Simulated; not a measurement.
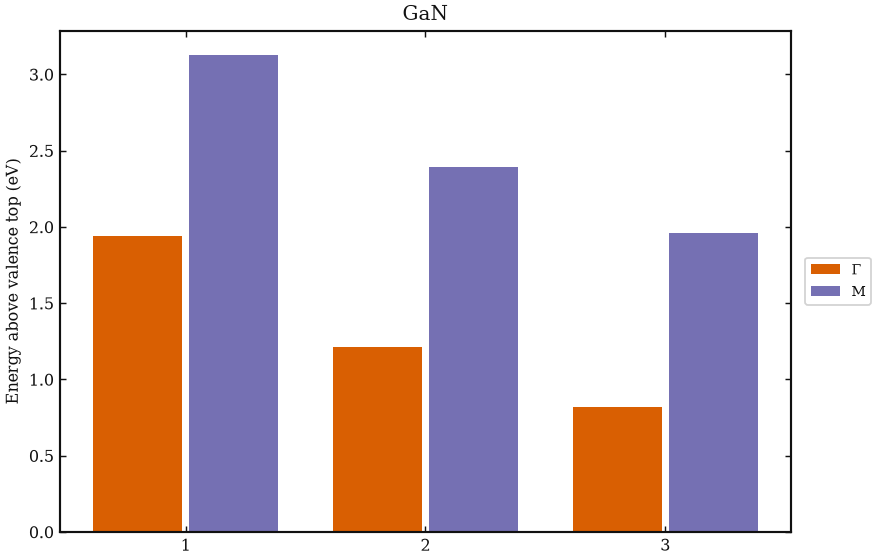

Lowest conduction level at each named k point, counted from the valence-band top at Γ, by several methods on one cell of GaN, space group P6_3mc (No. 186), 8 atoms in the cell; a = 3.212 Å, c = 10.357 Å (hexagonal axes). All runs are without spin-orbit coupling and carry no moments.

Which column is which method? They are r2SCAN, HSE06 and PBE.

Answer. 1 is HSE06; 2 is r2SCAN; 3 is PBE.

| method | program | Γ (eV) | M (eV) |
| --- | --- | --- | --- |
| PBE | unnamed code | 0.82 | 1.96 |
| r2SCAN | unnamed code | 1.21 | 2.39 |
| HSE06 | unnamed code | 1.94 | 3.13 |

Does HSE06 shift these levels rigidly from PBE?

Answer. The shifts are +1.12 eV at Γ and +1.17 eV at M: a spread of 0.04 eV on a mean of 1.15 eV, so one shift describes them well.

Settings. PBE: built-in PAW, 10×10×3 k mesh, 420 eV cutoff, Fermi-Dirac smearing of 0.05 eV. r2SCAN: built-in PAW, 10×10×3 k mesh, 500 eV cutoff, Fermi-Dirac smearing of 0.05 eV. HSE06: built-in PAW, 6×6×2 k mesh, 420 eV cutoff, Fermi-Dirac smearing of 0.05 eV.

These are three of the 5 methods that were run on this cell. Runs that lie over 0.07 eV from the median of the programs for their method weren't drawn. The usual form of GaN is wurtzite. LDA, GGA and most meta-GGA functionals understate gaps. r2SCAN and HSE06: the PAW data sets were made with another functional. HSE06: the k mesh is thin for exact exchange.

Wall-clock times with 8 atoms in the input: PBE single point, 1.3 s on 4 threads of Intel Xeon Platinum 8488C (Sapphire Rapids); r2SCAN single point, 7.8 s on 4 threads of Arm Neoverse V1; HSE06 band structure, 2.1 min on one NVIDIA H100 GPU, with 2 threads of AMD EPYC 7R13 (Zen 3). This isn't a like-for-like benchmark. The hosts were shared with other jobs. The program was a development build.
